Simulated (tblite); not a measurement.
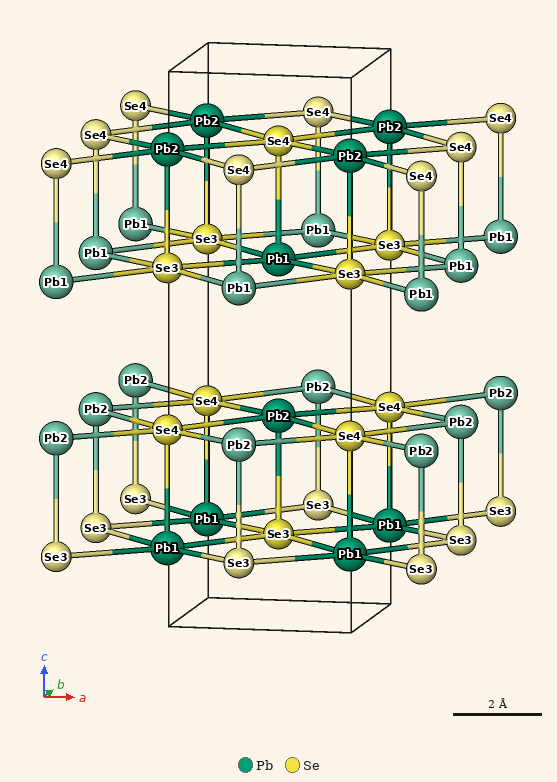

Fig. 1: The input geometry (ball-and-stick view of the cell 2 times as large as that of the calculation, set on its symmetry axes, seen slightly off an axis; neighbours outside the cell are drawn fainter; atoms are numbered from 1 in the order of the input). Near neighbours in the crystal (not all of them lie inside the picture): Pb has 5 Se at 2.73 to 3.01 Å; Se has 5 Pb at 2.73 to 3.01 Å.

## Single-point calculation of PbSe

The run: single-point calculation of PbSe (I4/mmm, 4 atoms in the cell). Method and program: GFN1-xTB tight binding on a periodic cluster of cells at the zone centre (tblite 0.8.0).

The structure derives from a Materials Project entry. The geometry comes from this level: r2scan-rvv10 (a point of a series of volumes). It belongs to a series of runs on one base structure; here: volume -6%.

### Input
```python
import json
from ase import Atoms
from ase.build import make_supercell
from ase.units import Bohr, GPa, Hartree
from tblite.interface import Calculator

atoms = Atoms(['Pb', 'Pb', 'Se', 'Se'],
              cell=[[-0.0, 6.405179, 3.010923], [3.010923, 0.0, 3.010923], [3.010923, 6.405179, -0.0]],
              scaled_positions=[[0.132396, 0.850605, 0.149395], [0.850605, 0.132396, 0.867604], [0.637343, 0.345658, 0.654342], [0.345658, 0.637343, 0.362657]],
              pbc=True)
cluster = make_supercell(atoms, [[0, 2, 0], [-2, 0, 2], [1, -1, 1]])
calc = Calculator('GFN1-xTB', cluster.numbers, cluster.positions / Bohr, lattice=cluster.cell[:] / Bohr, periodic=cluster.pbc)
calc.set('temperature', 0.02 / Hartree)
calc.set('max-iter', 150)
res = calc.singlepoint()
levels = res.get('orbital-energies') * Hartree
nv = round(res.get('orbital-occupations').sum() / 2)
cells = len(cluster) // len(atoms)
out = {'energy_per_cell': res.get('energy') * Hartree / cells, 'homo': levels[nv - 1], 'lumo': levels[nv],
       'stress': (-res.get('virial') * Hartree / cluster.get_volume() / GPa).tolist(), 'charges': res.get('charges')[:len(atoms)].tolist(), 'electrons': 2 * nv / cells}
json.dump(out, open('results.json', 'w'))
for key, value in out.items():
    print(key, value)
```

Launch command:
```bash
python run.py
```

### Output
```
------------------------------------------------------------
  cycle        total energy    energy error   density error
------------------------------------------------------------
      1     -77.55031587819  -7.7301388E+01   7.4229342E-01
      2     -75.58459709831   1.9657188E+00   8.5645069E-01
      3     -80.41900964884  -4.8344126E+00   2.6458520E-01
      4     -80.81847630514  -3.9946666E-01   1.9372979E-02
      5     -80.82069153337  -2.2152282E-03   1.7586469E-02
      6     -80.82221452084  -1.5229875E-03   8.3657523E-03
      7     -80.82256281308  -3.4829224E-04   8.1450054E-03
      8     -80.82296489715  -4.0208406E-04   8.3288246E-04
      9     -80.82296866880  -3.7716551E-06   1.9455583E-04
     10     -80.82296889881  -2.3000997E-07   1.0530532E-05
------------------------------------------------------------

 total:                                   0.681 sec
energy_per_cell -274.9131257926196
homo -8.64740795654394
lumo -7.752434365302994
stress [[4.4577202215621545, -8.183593820354944e-16, -1.9361186835757537e-15], [-8.125053279140252e-16, -4.306946233882138, -3.5186059947717996e-15], [-1.934114491125331e-15, -3.5141730188098747e-15, 4.457722972677719]]
charges [0.30522468738727393, 0.30522468738697217, -0.3052257259578663, -0.3052257259582197]
electrons 20.0
```

### Key numbers

```csv
quantity,value
outcome,converged
space group (tolerance 0.01 Å),I4/mmm (139)
electrons treated,20
total energy,−274.9131 eV
band gap,0.89 eV
pressure,1.54 GPa
hardware,"1 thread of Intel Xeon @ 2.50GHz (Skylake/Cascade Lake), 64 GiB of memory available, shared host"
wall time,1.5 s
peak memory,0.099 GiB
```
